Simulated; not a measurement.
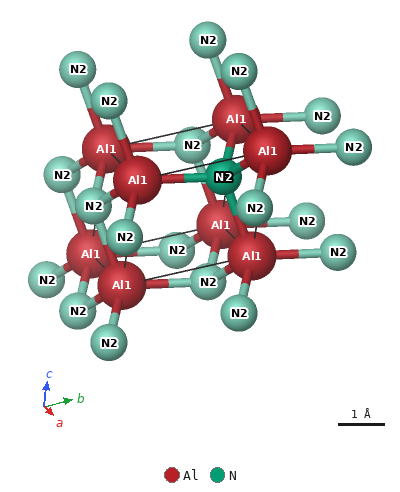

**Figure 1.** The input geometry of the first run (ball-and-stick view of the cell of the calculation, seen slightly off an axis; neighbours outside the cell are drawn fainter; atoms are numbered from 1 in the order of the input). Near neighbours in the crystal (not all of them lie inside the picture): Al has 4 N at 1.89 to 1.92 Å; N has 4 Al at 1.89 to 1.92 Å.

# Mending a single-point calculation on AlN

System: AlN (2 atoms in the cell).
Method of the first run: DFT, PBE, plane waves, PAW.

The structure derives from a Materials Project entry. Text and figures count atoms from 1; the logs count them from 0 in places.

**Input, the first run**
```yaml
crystal:
  lattice:
    - [0.0, 2.1795712334, 2.1795712334]
    - [2.2015871044, -0.022015871, 2.2015871044]
    - [2.2015871044, 2.2015871044, -0.022015871]
  atoms:
    - { symbol: Al, position: [0.0, 0.0, 0.0] }
    - { symbol: "N", position: [0.75, 0.75, 0.75] }
basis:
  ecutwfc: 420
  ENCUT: 60
kpoints:
  mp_grid: { grid: [10, 10, 10] }
hamiltonian:
  xc: pbe
scf:
  occupations: { method: gaussian, width: 0.05 }
  max_iter: 75
output:
  forces: true
  eigenvalues: true
  stress: true
```

Command:
```bash
dft run input.yaml --threads 1 --pin off --max-ram 2560MiB --backend cpu --events-out ev --progress --plain --runs-dir out
```

Hardware: 1 thread of Arm Neoverse N1, 16 GiB of memory available, shared host.

**Output (the first run)**
```
Error: YAML parse error: error: line 11 column 3: unknown field `ENCUT`, expected one of ecutwfc, ecutrho_ratio, smooth_cutoff_half_width, xc_grid, low_memory, fft_grid_basis, precision, gaussian, splines
  --> <input>:11:3
   |
 9 | basis:
10 |   ecutwfc: 420
11 |   ENCUT: 60
   |   ^ unknown field `ENCUT`, expected one of ecutwfc, ecutrho_ratio, smooth_cutoff_half_width, xc_grid, low_memory, fft_grid_basis, precision, gaussian, splines
12 | kpoints:
13 |   mp_grid: { grid: [10, 10, 10] }
   |
```

What went wrong, and how is the input to be mended?

The input was spoiled on purpose: a keyword of another program (`basis.ENCUT`). The program refused the input: “YAML parse error: error: line 11 column 3: unknown field `ENCUT`, expected one of ecutwfc, ecutrho_ratio, smooth_cutoff_half_width, xc_grid, low_memory, fft_grid_basis, precision, gaussian, splines --> <input>:11:3 | 9 | basis: 10 | ecutwfc: 420 11 | ENCUT: 60 | ^ unknown field `ENCUT`, expected one of ecutwfc, …”

A run of the same system that converges differs from this input as follows (lines with − go, lines with + come):
```diff
-  ENCUT: 60
-  max_iter: 75
```

**Output, shortened to warnings, some set-up lines, iterations and results (the second run)**
```
Basis set: ecut = 420 eV, 411 PW (Γ), exchange–correlation on 48×48×48 points (8 copies of the dense FFT grid, shifted against one another)
Symmetry: 4 space group operations
k-points: 171 of 1000 (time reversal used)
Initial density: superposition of atomic densities (neutral atoms: chi_scale 0, normalization atom), corrected by the library's trained network
[...]
SCF iter   1: F=—  HF=-924.205179 eV  |F-HF|=—  |Δ(HF+E_count)|=         —  Δρ=7.32e-4  dr2=4.31e-5  ethr=1.77e-3  ⟨swp⟩=4.7  Hψ=9987  notcnv=0
SCF iter   2: F=—  HF=-924.205341 eV  |F-HF|=—  |Δ(HF+E_count)|=   1.61e-4  Δρ=3.47e-4  dr2=9.75e-6  ethr=5.39e-7  ⟨swp⟩=2.5  Hψ=3377  notcnv=0
SCF iter   3: F=—  HF=-924.205375 eV  |F-HF|=—  |Δ(HF+E_count)|=   3.47e-5  Δρ=1.85e-4  dr2=5.15e-6  ethr=1.22e-7  ⟨swp⟩=2.0  Hψ=2045  notcnv=0
SCF iter   4: F=-924.205376 eV  HF=-924.205376 eV  |F-HF|=1.52e-7  |Δ(HF+E_count)|=   7.33e-7  Δρ=2.47e-5  dr2=4.16e-8  ethr=6.44e-8  ⟨swp⟩=2.6  Hψ=1994  notcnv=0
SCF iter   5: F=-924.205376 eV  HF=-924.205376 eV  |F-HF|=2.64e-9  |Δ(HF+E_count)|=   1.59e-7  Δρ=4.20e-6  dr2=1.72e-9  ethr=5.19e-10  ⟨swp⟩=2.2  Hψ=1972  notcnv=0
SCF iter   6: F=-924.205376 eV  HF=-924.205376 eV  |F-HF|=3.64e-11  |Δ(HF+E_count)|=   3.02e-9  Δρ=3.97e-7  dr2=9.45e-12  ethr=2.16e-11  ⟨swp⟩=1.3  Hψ=4123  notcnv=0
SCF 1 converged in 6 iterations: F = -924.205376 eV  dr2 = 9.45e-12
SCF converged after 6 iterations
Free energy (F): -924.205376 eV
Harris-Foulkes:  -924.205376 eV  (|F-HF|=3.64e-11)
Internal energy: -924.205376 eV  (E = F + TS)
E sigma→0 (E₀):  -924.205376 eV
Fermi energy:    8.400813 eV
--- Per-component energies (eV) ---
  E_band       = 13.748306
  E_kinetic    = 158.461640
  E_local      = -225.033210  (includes V_loc(G=0)·N_el)
  E_nonlocal   = 55.308296
  E_hartree    = 77.862750
  E_xc         = -101.546395
  E_vxc        = -107.583044  (∫ρ·V_xc dr)
  E_paw        = -595.036504  (= ΣΔE_a)
  E_vpaw       = -23.130986  (= ΣTr[D̂ρ^β])
  E_aug_tail   = 0.000098  (compensation charges beyond the density's cutoff)
  E_ewald      = -294.222050
  E_smearing   = -0.000000  (= −TS)
  E_closure    = 0.000000  (closes the sum)
  Σ components = -924.205376   (vs F -924.205376, Δ=0.00e0)
--- Forces (eV/Å), atoms counted from 1 ---
  atom   1  Al     0.15977234     0.00000000     0.00000000
  atom   2  N     -0.15977324    -0.00000000    -0.00000000
  max |Σ_I F_I| component: 9.04e-7 eV/Å
--- Stress (GPa, compression-positive) ---
        0.060200       0.000000      -0.000000
        0.000000       0.117450       4.256852
       -0.000000       4.256852       0.117450
  P = ⅓ Tr σ = 0.0984 GPa (0.984 kbar)
```

**The two runs side by side**

| quantity | the first run | the second run |
| --- | --- | --- |
| outcome | refused | converged |
| free energy per atom (eV) | – | −462.1027 |
| gap on the mesh (eV) | – | 3.25 |
| pressure (GPa) | – | 0.10 |
| volume per atom (Å³) | – | 10.67 |
| largest force (eV/Å) | – | 0.160 |
| SCF iterations | – | 6 |
| irreducible k-points | – | 171 |
| plane waves at Γ | – | 411 |
